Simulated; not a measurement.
**Run report: LaGe₁₂Pt₄, band-structure calculation (part 1 of 2)**

System: LaGe₁₂Pt₄ (Im-3, 17 atoms in the cell).
Method: DFT LDA, scalar-relativistic, plane waves, PAW, no spin polarisation.

The structure derives from a Materials Project entry. Figures and captions count atoms from 1; the log counts them from 0 in places.

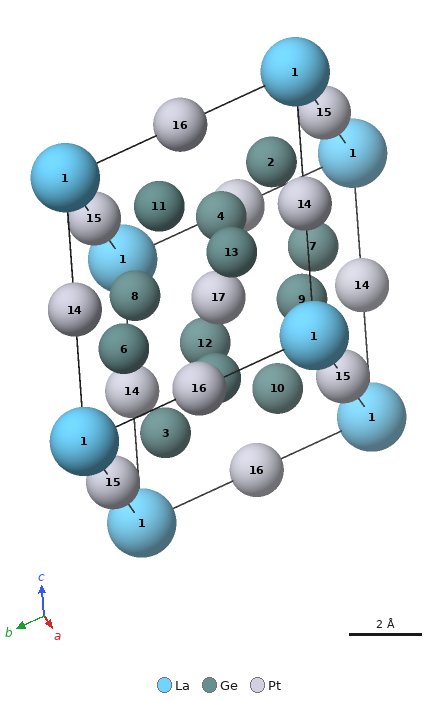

**Figure 1.** The input geometry (spheres-only view of the cell of the calculation, seen at an oblique angle; atoms are numbered from 1 in the order of the input). An atom can appear more than once, as a periodic image.

### Key numbers

- outcome: converged
- space group (tolerance 0.01 Å): Im-3 (204)
- electrons treated: 251
- free energy: −105652.6127 eV
- Fermi energy: 13.128 eV
- gap on the k-point mesh: none (metallic)
- pressure: 0.00 GPa
- largest force (length of the vector): under 0.001 eV/Å
- hardware: 4 threads of Intel Xeon @ 2.50GHz (Skylake/Cascade Lake), 189 GiB of memory available, shared host
- wall time: 2.3 min (CPU time 8.9 min)
- peak memory: 2.6 GiB

### Notes

Spin–orbit coupling is left out, which matters for Pt.

### The input
```yaml
crystal:
  lattice:
    - [-4.2759146872, 4.2759146872, 4.2759146872]
    - [4.2759146872, -4.2759146872, 4.2759146872]
    - [4.2759146872, 4.2759146872, -4.2759146872]
  atoms:
    - { symbol: La, position: [0.0, 0.0, 0.0] }
    - { symbol: Ge, position: [0.3545224543, 0.2042504525, 0.8497279983] }
    - { symbol: Ge, position: [0.6454775457, 0.7957495475, 0.1502720017] }
    - { symbol: Ge, position: [0.6454775457, 0.495205544, 0.8497279983] }
    - { symbol: Ge, position: [0.3545224543, 0.504794456, 0.1502720017] }
    - { symbol: Ge, position: [0.2042504525, 0.8497279983, 0.3545224543] }
    - { symbol: Ge, position: [0.7957495475, 0.1502720017, 0.6454775457] }
    - { symbol: Ge, position: [0.495205544, 0.8497279983, 0.6454775457] }
    - { symbol: Ge, position: [0.504794456, 0.1502720017, 0.3545224543] }
    - { symbol: Ge, position: [0.8497279983, 0.3545224543, 0.2042504525] }
    - { symbol: Ge, position: [0.1502720017, 0.6454775457, 0.7957495475] }
    - { symbol: Ge, position: [0.8497279983, 0.6454775457, 0.495205544] }
    - { symbol: Ge, position: [0.1502720017, 0.3545224543, 0.504794456] }
    - { symbol: Pt, position: [0.0, 0.0, 0.5] }
    - { symbol: Pt, position: [0.5, 0.0, 0.0] }
    - { symbol: Pt, position: [0.0, 0.5, 0.0] }
    - { symbol: Pt, position: [0.5, 0.5, 0.5] }
basis:
  ecutwfc: 420
kpoints:
  mp_grid: { grid: [6, 6, 6] }
  band_path:
    path:
      - [[0.0, 0.0, 0.0], [0.5, -0.5, 0.5], [0.0, 0.0, 0.5], [0.0, 0.0, 0.0], [0.25, 0.25, 0.25], [0.5, -0.5, 0.5]]
      - [[0.25, 0.25, 0.25], [0.0, 0.0, 0.5]]
    npoints: 10
hamiltonian:
  xc: lda
scf:
  occupations: { method: gaussian, width: 0.1 }
  n_extra_bands: 42
output:
  forces: true
  stress: true
  eigenvalues: true
  populations: true
  dos: { projected: true, de: 0.02, nscf_kmesh: { grid: [9, 9, 9] } }
  bader: false
  write_density: true
  write_potential: true
  elf: true
  volumetric_format: npy
```

Launch command:
```bash
dft run input.yaml --threads 4 --pin off --max-ram 10240MiB --backend cpu --events-out ev --progress --plain --runs-dir out
```

### The program's output
```
La: projections on atomic orbitals take those of the free atom [Kr 4d10] 4f0 5s2 5p6 5d1 6s2, of charge +0.00 (hamiltonian.pseudopotentials.projection_atoms); the dataset's partial waves leave at most 1.9e-5 of an orbital's norm unspanned inside its sphere
scf.n_extra_bands = 42 over 126 filled bands (N_el = 251.0): the run solves 168 bands
Engine: dft, x86_64-unknown-linux-gnu
Pseudopotentials: kind: paw
Pseudopotential: La, paw, valence charge 11, recommended cutoff 420 eV (normal), La.paw
Pseudopotential: Ge, paw, valence charge 14, recommended cutoff 420 eV (normal), Ge.paw
Pseudopotential: Pt, paw, valence charge 18, recommended cutoff 420 eV (normal), Pt.paw
Functional definition: SPW92
  exchange = slater_x
  correlation = pw_c
Crystal: 17 atoms, lattice volume = 312.714 Å³
Basis set: ecut = 420 eV, 6099 PW (Γ)
Bands: 168, of which v1, the nominal top of the filled ones, is band 126 counted from 1 (125 counted from 0)
Symmetry: 24 space group operations
Space group: Im-3 (ITA 204), of the structure as read, at distance tolerance 6.8e-5 Å
k-points: 18 of 216
Non-local potential: La, projectors of the file, l = 0: 3, l = 1: 2, l = 2: 2, l = 3: 3
Non-local potential: Ge, projectors of the file, l = 0: 2, l = 1: 2, l = 2: 3, l = 3: 1
Non-local potential: Pt, projectors of the file, l = 0: 3, l = 1: 2, l = 2: 2, l = 3: 1
PAW form: soft (Blöchl's): semilocal exchange-correlation on the pseudo side does not see the compensation charge
PAW frozen core: La, regenerated for the run's functional, and the local potential with it (the file was generated under x = pbe(κ = 0.804, μ = 0.2195149727645171), c = pbe(β = 0.06672455060314922))
PAW frozen core: Ge, regenerated for the run's functional, and the local potential with it (the file was generated under x = pbe(κ = 0.804, μ = 0.2195149727645171), c = pbe(β = 0.06672455060314922))
PAW frozen core: Pt, regenerated for the run's functional, and the local potential with it (the file was generated under x = pbe(κ = 0.804, μ = 0.2195149727645171), c = pbe(β = 0.06672455060314922))
PAW one-centre angular grid: La, 590 points (default); XC on 64 Gauss nodes
PAW one-centre angular grid: Ge, 590 points (default); XC on 64 Gauss nodes
PAW one-centre angular grid: Pt, 590 points (default); XC on 64 Gauss nodes
Initial density: superposition of atomic densities (neutral atoms: chi_scale 0, normalization atom), corrected by the library's trained network
Initial wavefunctions: pseudopotential atomic-orbital guess
Functional: x = slater, c = lda
SCF iter   1: F=—  HF=-105652.633986 eV  |F-HF|=—  |Δ(HF+E_count)|=         —  Δρ=6.47e-3  dr2=9.34e-2  ethr=1.77e-3  ⟨swp⟩=5.0  Hψ=10054  notcnv=0  defer=290
preconditioner: auto → Kerker (q_TF=auto, 2.630 Å⁻¹)  [metal: Δε(μ)=0.008 eV  Ē_g=20.346 eV  σ=0.100 eV  W_gap=0.04  n_scr=86 (ndim 8)  ℏωp=30.9 eV  f_vac=0.000  D(μ)=11.38/eV (n_scr^D=86)]
SCF iter   2: F=—  HF=-105652.619974 eV  |F-HF|=—  |Δ(HF+E_count)|=   1.40e-2  Δρ=3.50e-3  dr2=2.86e-2  ethr=3.72e-5  ⟨swp⟩=2.1  Hψ=5873  notcnv=0  defer=376
SCF iter   3: F=—  HF=-105652.614474 eV  |F-HF|=—  |Δ(HF+E_count)|=   5.50e-3  Δρ=1.14e-3  dr2=4.13e-3  ethr=1.14e-5  ⟨swp⟩=2.0  Hψ=3892  notcnv=0  defer=376
SCF iter   4: F=—  HF=-105652.612975 eV  |F-HF|=—  |Δ(HF+E_count)|=   1.50e-3  Δρ=3.52e-4  dr2=5.23e-4  ethr=1.64e-6  ⟨swp⟩=2.0  Hψ=4589  notcnv=0  defer=376
SCF iter   5: F=—  HF=-105652.612856 eV  |F-HF|=—  |Δ(HF+E_count)|=   1.19e-4  Δρ=1.57e-4  dr2=9.71e-5  ethr=2.08e-7  ⟨swp⟩=2.0  Hψ=4486  notcnv=0  defer=376
SCF iter   6: F=—  HF=-105652.612677 eV  |F-HF|=—  |Δ(HF+E_count)|=   1.79e-4  Δρ=3.30e-5  dr2=3.22e-6  ethr=3.87e-8  ⟨swp⟩=2.0  Hψ=4322  notcnv=0  defer=335
SCF iter   7: F=—  HF=-105652.612677 eV  |F-HF|=—  |Δ(HF+E_count)|=   6.24e-7  Δρ=1.01e-5  dr2=2.14e-7  ethr=1.28e-9  ⟨swp⟩=2.3  Hψ=4965  notcnv=0  defer=335
SCF iter   8: F=-105652.612677 eV  HF=-105652.612677 eV  |F-HF|=2.01e-9  |Δ(HF+E_count)|=   1.87e-7  Δρ=1.44e-6  dr2=8.08e-9  ethr=3.98e-11  ⟨swp⟩=13.3  Hψ=21976  notcnv=0
SCF 1 converged in 8 iterations: F = -105652.612677 eV  dr2 = 8.08e-9
  greatest PAW one-centre occupation: 1.000 electrons in one spin orbital (limit 2), on the Pt atom at site 14 (counted from 0), in its partial waves of l = 0
```

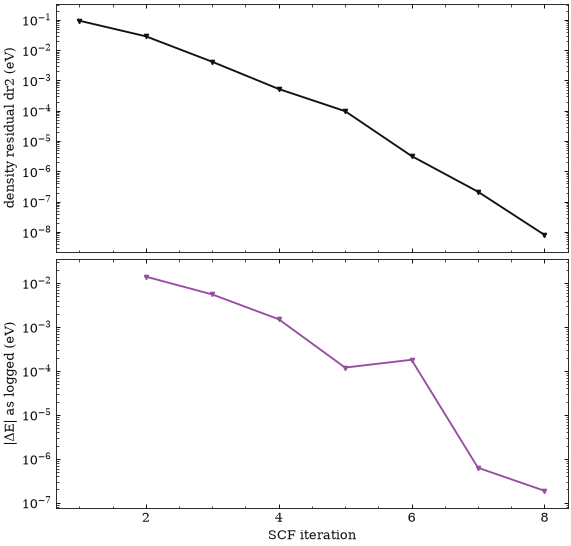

**Figure 2.** Convergence of the self-consistent field: density residual dr2 and size of the energy change against the SCF iteration. The residual falls at every step.

```
NSCF: frozen V_eff on 62 k-points
NSCF: frozen V_eff on 45 k-points
SCF converged after 8 iterations
Free energy (F): -105652.612677 eV
Harris-Foulkes:  -105652.612677 eV  (|F-HF|=2.01e-9)
Internal energy: -105652.555788 eV  (E = F + TS)
E sigma→0 (E₀):  -105652.584232 eV
Entropy (-TS):   -0.056889 eV (-3.346 meV/atom)
Fermi energy:    13.127968 eV
--- Per-component energies (eV) ---
  E_band       = -2261.002712
  E_kinetic    = 4104.973081
  E_local      = -35259.235520  (includes V_loc(G=0)·N_el)
  E_nonlocal   = 5973.595501
  E_hartree    = 15057.477884
  E_xc         = -2096.251157
  E_vxc        = -2157.783346  (∫ρ·V_xc dr)
  E_paw        = -65243.126366  (= ΣΔE_a)
  E_vpaw       = -5037.507257  (= ΣTr[D̂ρ^β])
  E_aug_tail   = 0.004193  (compensation charges beyond the density's cutoff)
  E_ewald      = -28215.071513
  E_core_change = 25.078109  (= ΣΔE_core)
  E_smearing   = -0.056889  (= −TS)
  E_closure    = 0.000000  (closes the sum)
  Σ components = -105652.612677   (vs F -105652.612677, Δ=0.00e0)
--- Forces (eV/Å), atoms counted from 1 ---
  atom   1  La     0.00000000    -0.00000000    -0.00000000
  atom   2  Ge     0.00008723     0.00000000     0.00031792
  atom   3  Ge    -0.00008723    -0.00000000    -0.00031792
  atom   4  Ge     0.00008723    -0.00000000    -0.00031792
  atom   5  Ge    -0.00008723     0.00000000     0.00031792
  atom   6  Ge     0.00000000     0.00031792     0.00008723
  atom   7  Ge    -0.00000000    -0.00031792    -0.00008723
  atom   8  Ge    -0.00000000    -0.00031792     0.00008723
  atom   9  Ge     0.00000000     0.00031792    -0.00008723
  atom  10  Ge     0.00031792     0.00008723     0.00000000
  atom  11  Ge    -0.00031792    -0.00008723    -0.00000000
  atom  12  Ge    -0.00031792     0.00008723     0.00000000
  atom  13  Ge     0.00031792    -0.00008723    -0.00000000
  atom  14  Pt     0.00000000    -0.00000000    -0.00000000
  atom  15  Pt     0.00000000    -0.00000000    -0.00000000
  atom  16  Pt     0.00000000    -0.00000000    -0.00000000
  atom  17  Pt     0.00000000     0.00000000    -0.00000000
  max |Σ_I F_I| component: 5.90e-17 eV/Å
--- Stress (GPa, compression-positive) ---
        0.004379       0.000000      -0.000000
        0.000000       0.004379       0.000000
        0.000000      -0.000000       0.004379
  P = ⅓ Tr σ = 0.0044 GPa (0.044 kbar)
--- Band table (eV; the first three rows and the last of 18) ---
  k-point 0: bands = ["-85.7242", "-85.7242", "-85.7242", "-85.7242", "-39.9038", "-39.9038", "-39.9038", "-39.9032", "-39.9032", "-39.9032", "-39.9026", "-39.9026", "-39.8010", "-39.8010", "-39.8010", "-39.8002", "-19.5005", "-11.2730", "-11.2730", "-11.2642", "-11.2018", "-11.2018", "-11.2018", "-11.1985", "-11.1985", "-11.1985", "-11.1956", "-11.1956", "-11.1814", "-11.1740", "-11.1740", "-11.1636", "-11.1583", "-11.1583", "-11.1583", "-11.1547", "-11.1547", "-11.1547", "-11.1407", "-11.1407",
      "-11.1407", "-11.1319", "-11.1319", "-11.1319", "-11.1182", "-11.1182", "-11.1182", "-11.1025", "-11.1025", "-11.1025", "-11.0924", "-11.0924", "-11.0924", "-11.0873", "-11.0849", "-11.0849", "-11.0695", "-11.0695", "-11.0695", "-11.0646", "-11.0646", "-11.0646", "-11.0589", "-11.0589", "-11.0589", "-11.0465", "-11.0465", "-11.0465", "-11.0461", "-11.0430", "-11.0430", "-11.0206", "-11.0206", "-11.0206", "-10.9851", "-10.9851", "-10.9851", "-3.2571", "-3.2571", "-3.2571",
      "0.7294", "2.9199", "2.9199", "4.4608", "4.4608", "4.4608", "4.8264", "4.8264", "4.8264", "5.2028", "5.2028", "5.2028", "7.4550", "7.4550", "7.6892", "8.0073", "8.0073", "8.0073", "8.3370", "8.3370", "8.3370", "9.4339", "9.4339", "9.4339", "9.5379", "9.7177", "9.7177", "9.7319", "9.7319", "9.7319", "9.9574", "9.9574", "9.9574", "10.6426", "10.6426", "10.6426", "12.1085", "12.1085", "12.3040", "12.3040",
      "12.3040", "12.4846", "13.1778", "13.1778", "13.1778", "13.7186", "13.7186", "14.4436", "14.4436", "14.5457", "15.0458", "15.0458", "15.0458", "15.1354", "15.1354", "15.1354", "15.2346", "15.2346", "15.2346", "15.7086", "15.7086", "15.7086", "15.9584", "16.8955", "16.8955", "16.8955", "18.1314", "18.1314", "18.3463", "18.3463", "18.3463", "18.6344", "18.6344", "18.6344", "18.8560", "19.6099", "19.6099", "19.6099", "19.8476", "19.8476",
      "19.8476", "21.7128", "21.7128", "21.7128", "21.7468", "21.7468", "21.7468", "21.8063"]
```
